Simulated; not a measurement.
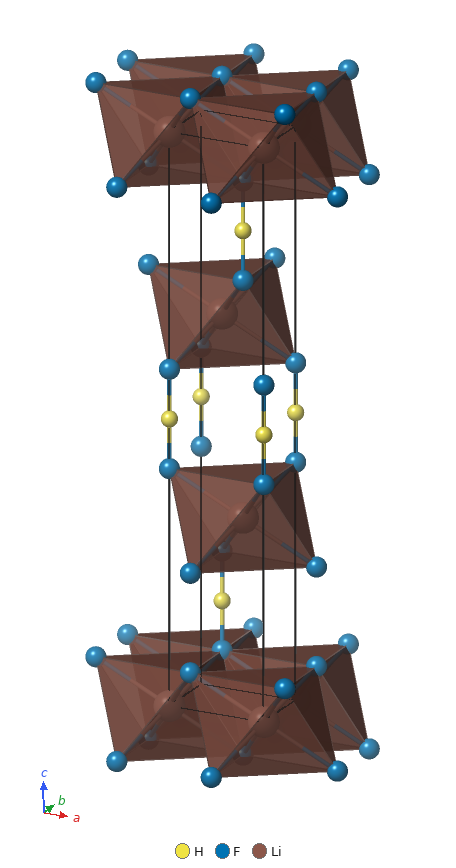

We look at a polyhedral model of the crystal slightly off an axis. The drawn cell (a repeat of the simulation cell) is outlined; an atom on or near a face, edge or corner is repeated at each equivalent position. A few atoms beyond the faces are included.

LiHF$_{2}$, a = 2.935 Å, b = 2.925 Å, c = 13.093 Å, α = 90.00°, β = 90.00°, γ = 119.66°. Strictly the space group is P-1 (No. 2, within 0.01 Å). It is a distorted form of a rhombohedral (trigonal R) structure, space group R-3m (No. 166) within 0.25 Å: delafossite (3R) type. It derives from a structure listed in the Materials Project. The cell was then strained or its atoms displaced on purpose. A calculation with the program used it as input.

This one geometry was computed with an electronic-structure code (DFT, plane waves, PAW) at three levels of theory: PBE, r2SCAN and HSE06.

### Which level gives the highest pressure at this volume, and what does that say about its equilibrium volume?

Highest: PBE (4.8 GPa), which points to the largest equilibrium volume. Lowest, with the smallest volume: r2SCAN (0.8 GPa). Levels within 0.5 GPa of each other can't be told apart.

### How does the band gap change with the level of theory?

PBE: a gap of 8.46 eV, indirect; r2SCAN: a gap of 9.23 eV, indirect; HSE06: a gap of 10.76 eV, indirect.

### Collect the results in a table.

| level | cutoff (eV) | k-mesh of the run's cell | gap (eV) | pressure (GPa) |
| --- | --- | --- | --- | --- |
| PBE | 420 | 10×10×10 | 8.46 | 4.8 |
| r2SCAN | 500 | 10×10×10 | 9.23 | 0.8 |
| HSE06 | 420 | 8×8×8 | 10.76 | 1.5 |

Gaps are taken on the k-mesh, the band path or extra points of each run.

Wall times with 4 atoms in the input: PBE single point, 3.4 s; r2SCAN single point, 7.1 s; HSE06 single point, 84 s. They ran on 4 threads of Arm Neoverse V2. Launch command: `dft run input.yaml --threads 4 --pin off --max-ram 4608MiB --backend cpu --events-out ev --progress --plain --runs-dir out`. The times give a sense of scale, and aren't a controlled comparison. The hosts were shared, and the program was a development build.
